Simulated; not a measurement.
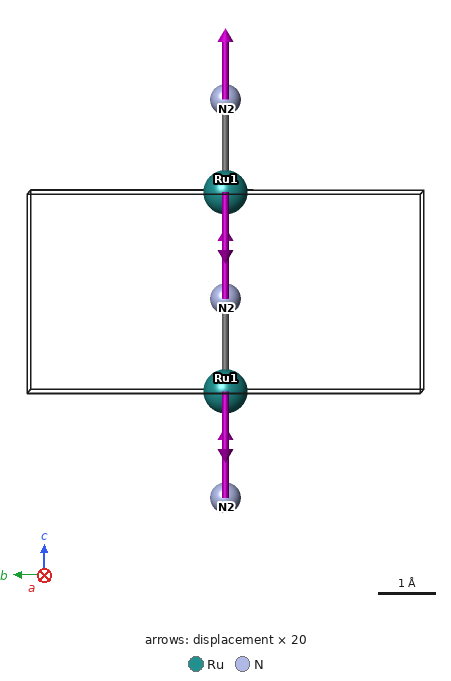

A relaxation of a wire of composition RuN. The starting structure is drawn; purple arrows show the displacements (the part carried along by the change of the cell is left out), magnified 20 times.

Style: ball-and-stick. Shown: the cell of the calculation, with the vacuum cut short, from a free direction.

Case: dimerised chain of atoms.

Theory: DFT PBE, scalar-relativistic, plane waves, PAW. Settings: plane-wave cutoff 420 eV; k-point mesh 1 × 1 × 18; occupations gaussian; smearing width 0.05 eV; collinear spin; cell relaxed at fixed a, b, alpha, beta, gamma; force threshold 0.01 eV/Å; at most 45 steps.

> What happened in the run?

The largest moves relative to the layer's centre, 0.064 Å, are those of Ru1 and N2. Largest moves by element: Ru 0.064 Å, N 0.064 Å. Along the periodic axis the drawn cell goes c 3.544 → 3.638 Å (+2.7 %). Near-neighbour distances that change, for instance: Ru1–N2 1.648 → 1.819 Å, Ru1–N2 (another image) 1.896 → 1.819 Å. After 5 accepted moves (6 points after the start) the energy has fallen by 0.243 eV per cell of the calculation. Largest force component: 2.9 eV/Å at the start, under 0.0001 eV/Å at the end. At 1 point the geometry stayed and the basis and grid were re-selected for the new cell (energy shift of 2.3 meV per cell of the calculation at most each time). The program noted that the starting moments weren't kept.

Limits of the set-up: the k-point mesh may be coarse for a cell with partly filled bands.

Timing: the PBE cell relaxation behind this (2 atoms in its input) took 59 s (wall time) on 2 threads of Arm Neoverse V1, with a peak memory of 0.52 GiB. The command was `dft run input.yaml --threads 2 --pin off --max-ram 5120MiB --backend cpu --events-out ev --progress --plain --runs-dir out`. The host was shared, so the time is rough. The program was a development build.
